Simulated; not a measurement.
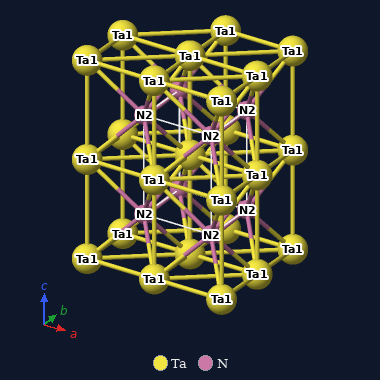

The system is TaN (P-6m2, No. 187; 2 atoms in the cell); the picture shows the reference structure. The energy is mapped over volume and the cell's shape. Coordinates scanned: (1) volume per atom; (2) c/a of the conventional cell. Nothing is relaxed (symmetry fixes all fractional coordinates). Grid: 9 × 9 points. Points are written as (first, second). All energies are given in meV/atom relative to the lowest grid point. Method: DFT PBEsol, scalar-relativistic, plane waves, PAW. Settings: cutoff 520 eV, k-mesh 21×21×18 in the order of the run's cell vectors, gaussian smearing 0.15 eV, no spin polarisation.

Its coordinates:

```xyz
2
Lattice="2.9240 0.0000 0.0000 -1.4620 2.5323 0.0000 0.0000 0.0000 2.8707" Properties=species:S:1:pos:R:3 pbc="T T T"
Ta    0.0000    1.6882    1.4354
N     0.0000    0.0000    0.0000
```

The input of one point:

```yaml
crystal:
  lattice:
    - [2.9240351141, 0.0, 0.0]
    - [-1.462017557, 2.5322886904, 0.0]
    - [0.0, 0.0, 2.8707423432]
  atoms:
    - { symbol: Ta, position: [0.3333333333, 0.6666666667, 0.5] }
    - { symbol: "N", position: [0.0, 0.0, 0.0] }
basis:
  ecutwfc: 520.0
kpoints:
  mp_grid: { grid: [21, 21, 18] }
hamiltonian:
  xc: pbesol
scf:
  occupations: { method: gaussian, width: 0.15 }
output:
  forces: true
  stress: true
  eigenvalues: true
```

Range: volume per atom from 8.93 to 12.33 Å³; c/a of the conventional cell from 0.906 to 1.064.

Q: What will the energy surface look like?

A: The lowest grid point is at (10.63 Å³, 0.982). No other kind of well shows on this grid. The highest grid point, (8.93 Å³, 0.906), lies 562 meV/atom above the lowest. Round the minimum the two coordinates are weakly coupled (coupling 0.07 in units of the two stiffnesses).

```
c/a of the conventional cell ↓, volume per atom →  8.93  9.35  9.78  10.20  10.63  11.05  11.48  11.90  12.33
                                            1.064   493   298   174    109     92    112    162    238    333
                                            1.043   455   259   135     70     52     72    123    198    294
                                            1.022   430   232   107     41     23     43     94    169    265
                                            1.002   417   218    92     25      6     25     75    151    246
                                            0.982   419   217    89     21      0     18     67    142    237
                                            0.962   433   229    99     28      6     22     70    143    237
                                            0.943   462   255   122     48     24     38     84    155    247
                                            0.924   505   294   158     81     53     65    108    177    267
                                            0.906   562   348   207    127     96    104    144    211    298
```

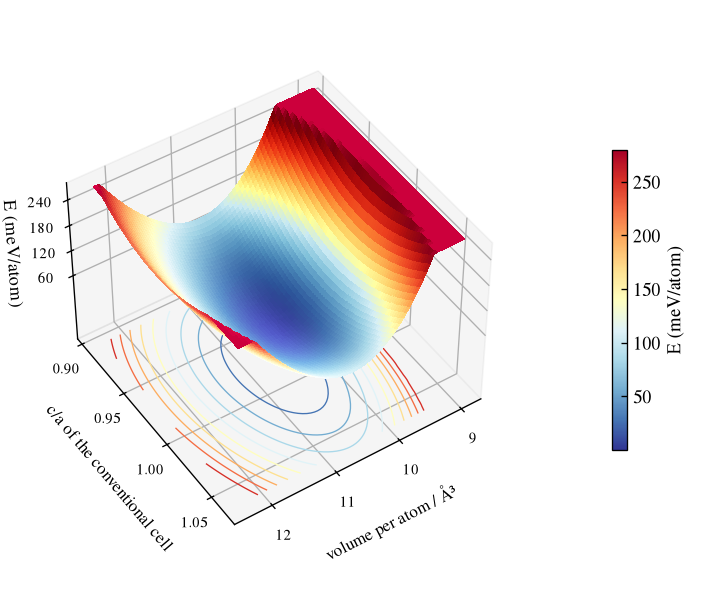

Drawn: a relief with its contours projected below, the highest walls cut off. Between grid points the surface is interpolated.

The whole map (81 points run) took 6.8 min on 1 thread of AMD EPYC 9R45 96-Core Processor (Zen 5), with other jobs on the host.
